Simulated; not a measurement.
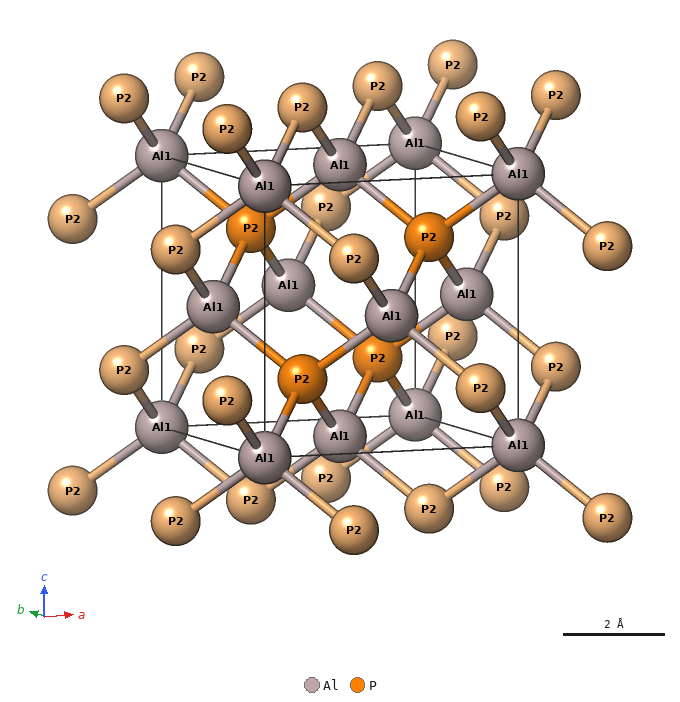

**Figure 1.** The input geometry (ball-and-stick view of the cell 4 times as large as that of the calculation, set on its symmetry axes, seen slightly off an axis; neighbours outside the cell are drawn fainter; atoms are numbered from 1 in the order of the input). Near neighbours in the crystal (not all of them lie inside the picture): Al has 4 P at 2.36 Å; P has 4 Al at 2.36 Å.

# Geometry relaxation, with input and output: AlP

- system: AlP (F-43m, 2 atoms in the cell)
- method: DFT PBE, scalar-relativistic, plane waves, PAW, no spin polarisation

The structure derives from an entry of the Crystallography Open Database. Figures and captions count atoms from 1; the log counts them from 0 in places.

Output:
```
Engine: dft, aarch64-unknown-linux-gnu
Pseudopotentials: kind: paw
Pseudopotential: Al, paw, valence charge 3, recommended cutoff 420 eV (normal), Al.paw
Pseudopotential: P, paw, valence charge 5, recommended cutoff 420 eV (normal), P.paw
Functional definition: PBE
  parameter kappa = 0.804
  parameter beta = 0.06672455060314922
  exchange = pbe_x(kappa = kappa, mu = beta*pi^2/3)
  correlation = pbe_c(beta = beta)
Crystal: 2 atoms, lattice volume = 40.492 Å³
Basis set: ecut = 420 eV, 749 PW (Γ), exchange–correlation on 54×54×54 points (8 copies of the dense FFT grid, shifted against one another)
Bands: 8, of which v1, the nominal top of the filled ones, is band 4 counted from 1 (3 counted from 0)
Symmetry: 24 space group operations
Space group: F-43m (ITA 216), of the structure as read, at distance tolerance 3.4e-5 Å
k-points: 29 of 512 (time reversal used)
Non-local potential: Al, projectors of the file, l = 0: 2, l = 1: 2, l = 2: 1
Non-local potential: P, projectors of the file, l = 0: 2, l = 1: 2, l = 2: 2
PAW form: soft (Blöchl's): semilocal exchange-correlation on the pseudo side does not see the compensation charge
PAW one-centre angular grid: Al, 110 points (default); XC on 64 Gauss nodes
PAW one-centre angular grid: P, 110 points (default); XC on 64 Gauss nodes
Initial density: superposition of atomic densities (neutral atoms: chi_scale 0, normalization atom), corrected by the library's trained network
Initial wavefunctions: pseudopotential atomic-orbital guess
Functional: x = pbe(κ = 0.804, μ = 0.2195149727645171), c = pbe(β = 0.06672455060314922)
SCF iter   1: F=—  HF=-1294.432698 eV  |F-HF|=—  |Δ(HF+E_count)|=         —  Δρ=1.22e-3  dr2=9.77e-4  ethr=1.77e-3  ⟨swp⟩=6.3  Hψ=2239  notcnv=0
preconditioner: auto → none  [insulator: Δε(μ)=1.557 eV  Ē_g=9.995 eV  σ=0.020 eV  W_gap=1.00  n_scr=8 (ndim 8)  ℏωp=16.5 eV  f_vac=0.000  D(μ)=0.00/eV (n_scr^D=0)  ε∞_Penn≈3.7]
SCF iter   2: F=—  HF=-1294.432579 eV  |F-HF|=—  |Δ(HF+E_count)|=   1.19e-4  Δρ=3.67e-4  dr2=4.09e-5  ethr=1.22e-5  ⟨swp⟩=2.1  Hψ=668  notcnv=0
SCF iter   3: F=—  HF=-1294.432638 eV  |F-HF|=—  |Δ(HF+E_count)|=   5.96e-5  Δρ=1.51e-4  dr2=5.74e-6  ethr=5.11e-7  ⟨swp⟩=2.3  Hψ=346  notcnv=0
SCF iter   4: F=—  HF=-1294.432648 eV  |F-HF|=—  |Δ(HF+E_count)|=   9.95e-6  Δρ=1.48e-5  dr2=1.36e-7  ethr=7.17e-8  ⟨swp⟩=2.5  Hψ=349  notcnv=0
iter 5 did not close the SCF: its close was put off for the readings that it lacked (scf_convergence_deferred on its scf_iter line)
SCF iter   5: F=-1294.432648 eV  HF=-1294.432648 eV  |F-HF|=6.08e-10  |Δ(HF+E_count)|=   4.07e-8  Δρ=2.68e-6  dr2=3.10e-9  ethr=1.70e-9  ⟨swp⟩=2.4  Hψ=360  notcnv=0
SCF iter   6: F=-1294.432648 eV  HF=-1294.432648 eV  |F-HF|=2.44e-10  |Δ(HF+E_count)|=   1.74e-9  Δρ=9.41e-7  dr2=5.03e-10  ethr=3.88e-11  ⟨swp⟩=6.7  Hψ=1657  notcnv=0
SCF 1 converged in 6 iterations: F = -1294.432648 eV  dr2 = 5.03e-10
  greatest PAW one-centre occupation: 0.781 electrons in one spin orbital (limit 2), on the P atom at site 1 (counted from 0), in its partial waves of l = 0
relax step   1: F+E_penalty+E_count = -1294.43264841 eV  Δ(F+E_penalty+E_count) = +0.000e0 eV  max|allowed force component| = 1.850e-16 eV/Å  Δτ_max = 0.0000 Å  P = +2.742 GPa  Ω = 40.492 Å³  (6 SCF iters, dr2 threshold 1.00e-7 eV, accepted)
Crystal: 2 atoms, lattice volume = 41.426 Å³
Basis set: ecut = 420 eV, 869 PW (Γ), exchange–correlation on 54×54×54 points (8 copies of the dense FFT grid, shifted against one another)
Initial density: handed on by an earlier stage of this run
Initial wavefunctions: those handed on with the density
iter 1 solved again at ethr=1.32e-5 eV; its pass at ethr=3.10e-3 eV (dr2=1.06e-3 eV) is discarded
SCF iter   1: F=—  HF=-1294.442653 eV  |F-HF|=—  |Δ(HF+E_count)|=         —  Δρ=1.23e-3  dr2=1.05e-3  ethr=1.32e-5  ⟨swp⟩=2.2  Hψ=2353  notcnv=0
preconditioner: auto → none  [insulator: Δε(μ)=1.602 eV  Ē_g=9.886 eV  σ=0.020 eV  W_gap=1.00  n_scr=8 (ndim 8)  ℏωp=16.3 eV  f_vac=0.000  D(μ)=0.00/eV (n_scr^D=0)  ε∞_Penn≈3.7]
SCF iter   2: F=—  HF=-1294.442360 eV  |F-HF|=—  |Δ(HF+E_count)|=   2.93e-4  Δρ=4.52e-4  dr2=9.42e-5  ethr=1.32e-5  ⟨swp⟩=2.2  Hψ=352  notcnv=0
SCF iter   3: F=—  HF=-1294.442347 eV  |F-HF|=—  |Δ(HF+E_count)|=   1.36e-5  Δρ=1.28e-4  dr2=9.00e-6  ethr=1.18e-6  ⟨swp⟩=2.0  Hψ=321  notcnv=0
SCF iter   4: F=—  HF=-1294.442348 eV  |F-HF|=—  |Δ(HF+E_count)|=   9.55e-7  Δρ=2.79e-5  dr2=2.33e-7  ethr=1.12e-7  ⟨swp⟩=2.6  Hψ=359  notcnv=0
SCF iter   5: F=-1294.442348 eV  HF=-1294.442348 eV  |F-HF|=1.99e-9  |Δ(HF+E_count)|=   2.39e-7  Δρ=1.72e-6  dr2=1.40e-9  ethr=2.50e-9  ⟨swp⟩=10.6  Hψ=1792  notcnv=0
SCF 2 converged in 5 iterations: F = -1294.442348 eV  dr2 = 1.40e-9
  greatest PAW one-centre occupation: 0.780 electrons in one spin orbital (limit 2), on the P atom at site 1 (counted from 0), in its partial waves of l = 0
relax step   2: F+E_penalty+E_count = -1294.44234796 eV  Δ(F+E_penalty+E_count) = -9.700e-3 eV  max|allowed force component| = 2.313e-17 eV/Å  Δτ_max = 0.0000 Å  P = +0.688 GPa  Ω = 41.426 Å³  energy of the carried Pulay correction = -1.844e-4 eV  (5 SCF iters, dr2 threshold 2.00e-7 eV, accepted)
Crystal: 2 atoms, lattice volume = 41.748 Å³
iter 1 solved again at ethr=1.49e-6 eV; its pass at ethr=3.10e-3 eV (dr2=1.19e-4 eV) is discarded
SCF iter   1: F=—  HF=-1294.443041 eV  |F-HF|=—  |Δ(HF+E_count)|=         —  Δρ=4.12e-4  dr2=1.19e-4  ethr=1.49e-6  ⟨swp⟩=2.2  Hψ=2226  notcnv=0
preconditioner: auto → none  [insulator: Δε(μ)=1.626 eV  Ē_g=9.853 eV  σ=0.020 eV  W_gap=1.00  n_scr=8 (ndim 8)  ℏωp=16.3 eV  f_vac=0.000  D(μ)=0.00/eV (n_scr^D=0)  ε∞_Penn≈3.7]
SCF iter   2: F=—  HF=-1294.443007 eV  |F-HF|=—  |Δ(HF+E_count)|=   3.43e-5  Δρ=1.52e-4  dr2=1.08e-5  ethr=1.49e-6  ⟨swp⟩=2.1  Hψ=346  notcnv=0
SCF iter   3: F=—  HF=-1294.443005 eV  |F-HF|=—  |Δ(HF+E_count)|=   1.58e-6  Δρ=4.33e-5  dr2=1.06e-6  ethr=1.36e-7  ⟨swp⟩=2.1  Hψ=323  notcnv=0
SCF iter   4: F=-1294.443005 eV  HF=-1294.443005 eV  |F-HF|=2.40e-8  |Δ(HF+E_count)|=   1.09e-7  Δρ=9.57e-6  dr2=2.77e-8  ethr=2.50e-9  ⟨swp⟩=11.0  Hψ=1835  notcnv=0
SCF 3 converged in 4 iterations: F = -1294.443005 eV  dr2 = 2.77e-8
relax step   3: F+E_penalty+E_count = -1294.44300516 eV  Δ(F+E_penalty+E_count) = -6.572e-4 eV  max|allowed force component| = 4.973e-17 eV/Å  Δτ_max = 0.0000 Å  P = +0.031 GPa  Ω = 41.748 Å³  energy of the carried Pulay correction = -2.471e-4 eV  (4 SCF iters, dr2 threshold 2.00e-7 eV, accepted)
Initial wavefunctions: pseudopotential atomic-orbital guess (no wavefunctions were taken with the density)
iter 1 solved again at ethr=1.23e-7 eV; its pass at ethr=3.10e-3 eV (dr2=9.86e-6 eV) is discarded
SCF iter   1: F=—  HF=-1294.443298 eV  |F-HF|=—  |Δ(HF+E_count)|=         —  Δρ=2.43e-5  dr2=5.80e-8  ethr=1.23e-7  ⟨swp⟩=3.2  Hψ=3010  notcnv=0
preconditioner: auto → none  [insulator: Δε(μ)=1.631 eV  Ē_g=9.855 eV  σ=0.020 eV  W_gap=1.00  n_scr=8 (ndim 8)  ℏωp=16.3 eV  f_vac=0.000  D(μ)=0.00/eV (n_scr^D=0)  ε∞_Penn≈3.7]
SCF iter   2: F=—  HF=-1294.443299 eV  |F-HF|=—  |Δ(HF+E_count)|=   8.71e-7  Δρ=1.27e-5  dr2=1.44e-8  ethr=7.25e-10  ⟨swp⟩=2.3  Hψ=364  notcnv=0
SCF iter   3: F=—  HF=-1294.443299 eV  |F-HF|=—  |Δ(HF+E_count)|=   1.69e-7  Δρ=2.95e-6  dr2=1.95e-9  ethr=1.79e-10  ⟨swp⟩=2.0  Hψ=352  notcnv=0
SCF iter   4: F=—  HF=-1294.443299 eV  |F-HF|=—  |Δ(HF+E_count)|=   8.86e-9  Δρ=3.42e-7  dr2=2.47e-11  ethr=2.44e-11  ⟨swp⟩=2.0  Hψ=352  notcnv=0
SCF iter   5: F=-1294.443299 eV  HF=-1294.443299 eV  |F-HF|=1.09e-11  |Δ(HF+E_count)|=  8.25e-11  Δρ=1.21e-7  dr2=2.51e-12  ethr=1.00e-12  ⟨swp⟩=6.8  Hψ=1195  notcnv=0
SCF 4 converged in 5 iterations: F = -1294.443299 eV  dr2 = 2.51e-12
relax step   4: F+E_penalty+E_count = -1294.44329872 eV  Δ(F+E_penalty+E_count) = -2.936e-4 eV  max|allowed force component| = 4.163e-17 eV/Å  Δτ_max = 0.0000 Å  P = +0.044 GPa  Ω = 41.748 Å³  stress off target by 4.39e-2 GPa  SCF on the basis re-selected at this cell (its energy is not comparable with the rows above)  (5 SCF iters)
```

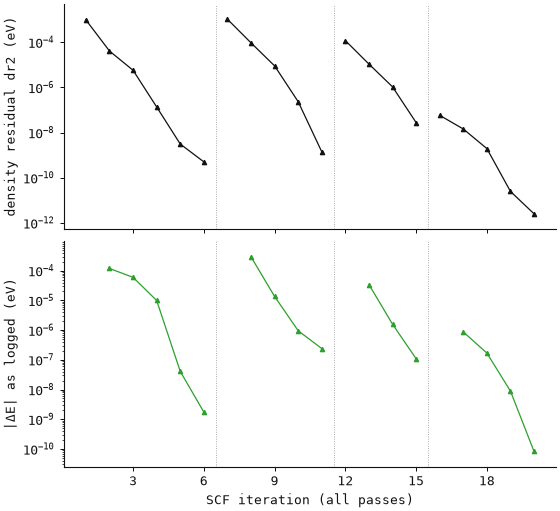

**Figure 2.** Convergence of the self-consistent field: density residual dr2 and size of the energy change against the SCF iteration. The dotted lines part the SCF passes of the relaxation: geometry steps, rejected trials and re-solves on a re-selected basis. The passes take 6, 5, 4 and 5 iterations.

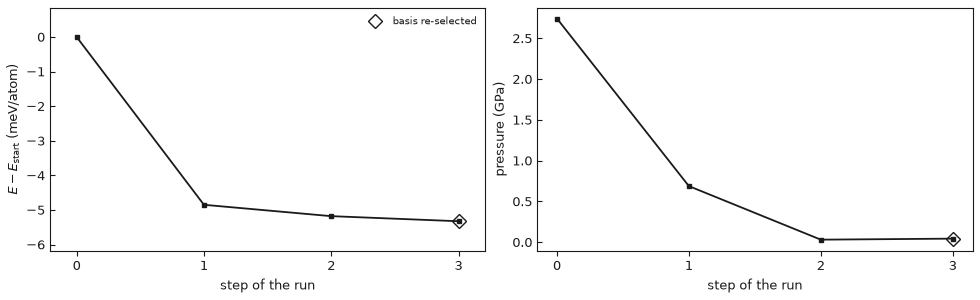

**Figure 3.** Progress of the relaxation, step by step (the first geometry is step 0 here and step 1 in the log).

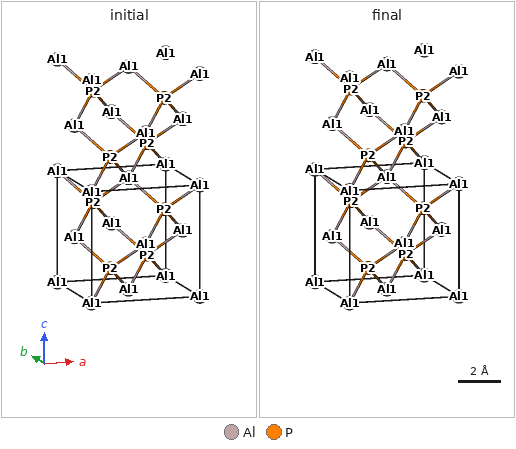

**Figure 4.** Before (left) and after (right) the relaxation, at one scale (ball-and-stick view of the cell 4 times as large as that of the calculation, set on its symmetry axes, repeated 1 × 1 × 2, seen slightly off an axis). Over 2 geometry steps the energy falls by 5.2 meV per atom. All forces vanish by symmetry, so only the cell relaxes. Pressure: 2.74 GPa at the start and 0.04 GPa at the end. No atom moves by more than 0.005 Å relative to the cell. Cell: a = b = c 5.451 → 5.507 Å (+1.0 %). Volume +3.1 %. Among the contacts that change: Al1–P2 2.360 → 2.385 Å. The space group stays F-43m (No. 216). A last SCF at the same geometry on a re-selected plane-wave basis shifts the energy by −0.1 meV per atom. (Atoms are counted from 1 in the order of the input.)

```
basis re-selected at this cell: Δ(F+E_penalty+E_count) = -2.936e-4 eV, ΔP = +0.013 GPa vs the last step (what re-selecting the basis moved, of the pressure what is left beyond the Pulay correction that the steps carried, after the strain that the cell walked since its last selection, with what the two solves' SCF thresholds leave and, on support functions, any second-order correction that the steps lacked; it is no measure of the basis error at this ecutwfc). This SCF's stress stands 4.39e-2 GPa from its target on what of the cell is left free (relax.cell.stress_tol is 5.00e-2 GPa) and its largest allowed force component is 4.16e-17 eV/Å (relax.f_tol is 5.00e-3 eV/Å): within both
SCF converged after 5 iterations
Free energy (F): -1294.443299 eV
Harris-Foulkes:  -1294.443299 eV  (|F-HF|=1.09e-11)
Internal energy: -1294.443299 eV  (E = F + TS)
E sigma→0 (E₀):  -1294.443299 eV
Fermi energy:    5.616746 eV
--- Per-component energies (eV) ---
  E_band       = 3.373886
  E_kinetic    = 93.127262
  E_local      = -84.095706  (includes V_loc(G=0)·N_el)
  E_nonlocal   = 44.434850
  E_hartree    = 25.455955
  E_xc         = -101.261567
  E_vxc        = -89.700649  (∫ρ·V_xc dr)
  E_paw        = -1036.838561  (= ΣΔE_a)
  E_vpaw       = -11.303790  (= ΣTr[D̂ρ^β])
  E_aug_tail   = 0.000001  (compensation charges beyond the density's cutoff)
  E_ewald      = -235.265533
  E_smearing   = -0.000000  (= −TS)
  E_closure    = 0.000000  (closes the sum)
  Σ components = -1294.443299   (vs F -1294.443299, Δ=0.00e0)
--- Forces (eV/Å), atoms counted from 1 ---
  atom   1  Al    -0.00000000     0.00000000     0.00000000
  atom   2  P      0.00000000    -0.00000000    -0.00000000
  max |Σ_I F_I| component: 2.78e-17 eV/Å
--- Stress (GPa, compression-positive) ---
        0.043867       0.000000       0.000000
       -0.000000       0.043867       0.000000
        0.000000       0.000000       0.043867
  P = ⅓ Tr σ = 0.0439 GPa (0.439 kbar)
--- Band table (eV; the first three rows and the last of 29) ---
  k-point 0: bands = ["-6.5537", "4.8012", "4.8012", "4.8012", "7.8908", "9.3284", "9.3284", "9.3284"]
  k-point 1: bands = ["-6.3865", "3.5876", "4.6571", "4.6571", "8.3641", "9.6041", "9.6041", "9.7917"]
  k-point 2: bands = ["-5.9170", "1.6764", "4.3697", "4.3697", "8.0282", "9.9116", "9.9116", "11.5724"]
  k-point 28: bands = ["-4.2564", "-0.0481", "1.7288", "2.0766", "9.1177", "10.6137", "10.9232", "11.0936"]
--- Relaxed structure (3 steps of the walk, 3 accepted, 1 SCFs on fresh bases) ---
  F+E_penalty+E_count = -1294.44329872 eV   max|allowed force component| = 4.163e-17 eV/Å   (the final SCF, on the basis selected at the relaxed cell)
  cell:  # Å, volume = 41.7482 Å³
    - [5.604909236185148e-34, 2.7534005733567577, 2.7534005733567577]
    - [2.7534005733567577, 4.738695990592898e-33, 2.7534005733567577]
    - [2.7534005733567577, 2.7534005733567577, 5.503001795527236e-33]
  atoms:
    - { symbol: Al, position: [4.063143342589106e-34, -4.652004696587527e-34, -5.711955133784685e-34] }
    - { symbol: P, position: [0.75, 0.75, 0.75] }
```

Trajectory as extended XYZ (Å, eV, eV/Å), 4 frames, from step=1 to step=4:
```
2
Lattice="0.0000 2.7255 2.7255 2.7255 0.0000 2.7255 2.7255 2.7255 0.0000" Properties=species:S:1:pos:R:3:forces:R:3 step=1 energy=-1294.43265 pressure_GPa=2.74
Al    0.0000    0.0000    0.0000    0.0000   0.0000   0.0000
P     4.0883    4.0883    4.0883    0.0000   0.0000   0.0000
2
Lattice="0.0000 2.7463 2.7463 2.7463 0.0000 2.7463 2.7463 2.7463 0.0000" Properties=species:S:1:pos:R:3:forces:R:3 step=2 energy=-1294.44235 pressure_GPa=0.69
Al    0.0000    0.0000    0.0000    0.0000   0.0000   0.0000
P     4.1194    4.1194    4.1194    0.0000   0.0000   0.0000
2
Lattice="0.0000 2.7534 2.7534 2.7534 0.0000 2.7534 2.7534 2.7534 0.0000" Properties=species:S:1:pos:R:3:forces:R:3 step=3 energy=-1294.44301 pressure_GPa=0.03
Al    0.0000    0.0000    0.0000    0.0000   0.0000   0.0000
P     4.1301    4.1301    4.1301    0.0000   0.0000   0.0000
2
Lattice="0.0000 2.7534 2.7534 2.7534 0.0000 2.7534 2.7534 2.7534 0.0000" Properties=species:S:1:pos:R:3:forces:R:3 step=4 energy=-1294.44330 pressure_GPa=0.04
Al    0.0000    0.0000    0.0000    0.0000   0.0000   0.0000
P     4.1301    4.1301    4.1301    0.0000   0.0000   0.0000
```

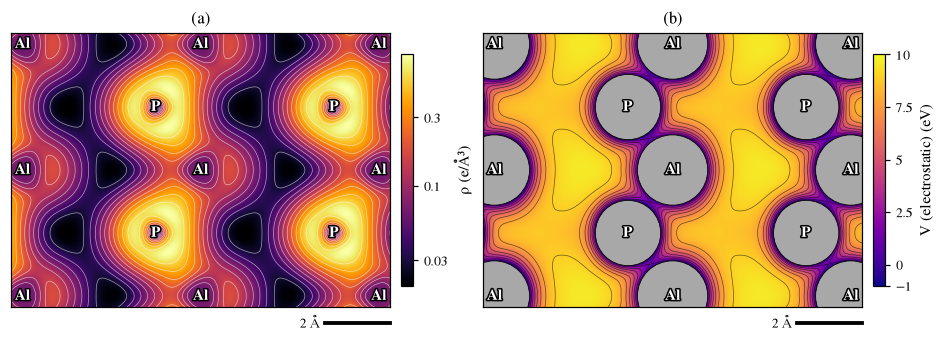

**Figure 5.** (a) valence electron density; (b) electrostatic potential energy of an electron on the (110) plane of the conventional cell. Grey discs, where drawn, cover atomic cores. Atoms in the plane: Al and P. Al–P (2.38 Å): ρ is about 0.51 e/Å³ halfway. Away from the nuclei the density in this plane falls to 0.02 e/Å³ at its lowest. Outside the cores the potential energy rises away from the atoms and is highest about 2.4 Å from the nearest atoms; outside the discs it spans about 10 eV, and its zero is arbitrary. In a PAW calculation such maps are meaningful between the atoms, not at the nuclei.

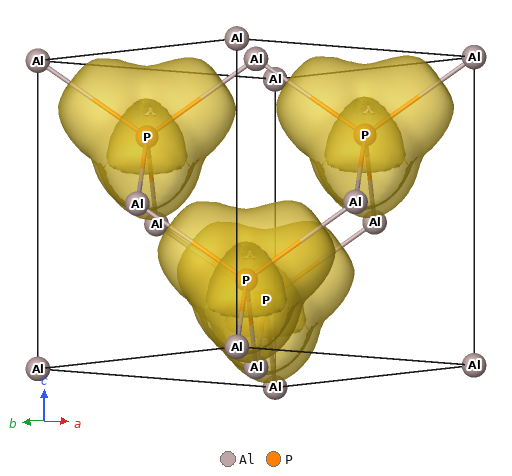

**Figure 6.** Isosurface of the electron localisation function at 0.7 (yellow), seen at an oblique angle. Only the valence region is drawn (cores and ρ < 0.01 e/Å³ removed). Sticks mark near contacts. The outline is the cell set on symmetry axes. Along the contacts the grid gives the following. Al–P (2.38 Å): the ELF peaks at about 0.95 between the atoms (localised, shared-pair bonding).

The run was set up as follows.

Input:
```yaml
crystal:
  lattice:
    - [0.0, 2.7255, 2.7255]
    - [2.7255, 0.0, 2.7255]
    - [2.7255, 2.7255, 0.0]
  atoms:
    - { symbol: Al, position: [0.0, 0.0, 0.0] }
    - { symbol: P, position: [0.75, 0.75, 0.75] }
basis:
  ecutwfc: 420
kpoints:
  mp_grid: { grid: [8, 8, 8] }
hamiltonian:
  xc: pbe
scf:
  occupations: { method: gaussian, width: 0.02 }
output:
  forces: true
  stress: true
  eigenvalues: true
  write_density: true
  write_potential: true
  elf: true
  volumetric_format: npy
relax:
  adjacent_minimum: "off"
  f_tol: 0.005
  max_steps: 80
  cell: { stress_tol: 0.05 }
```

Launched with:
```bash
dft run input.yaml --threads 1 --pin off --max-ram 2560MiB --backend cpu --events-out ev --progress --plain --runs-dir out
```

Summary:

```csv
quantity,value
outcome,converged
space group (tolerance 0.01 Å),F-43m (216)
electrons treated,8
free energy,−1294.4433 eV
Fermi energy,5.617 eV
gap on the k-point mesh,1.63 eV
pressure,0.04 GPa
final volume,41.75 Å³
largest force (length of the vector) at the end,under 0.001 eV/Å
final cell,"a = 3.894 Å, b = 3.894 Å, c = 3.894 Å, α = 60.00°, β = 60.00°, γ = 60.00°"
hardware,"1 thread of Arm Neoverse V2, 112 GiB of memory available, shared host"
wall time,5.7 s
peak memory,0.29 GiB
```
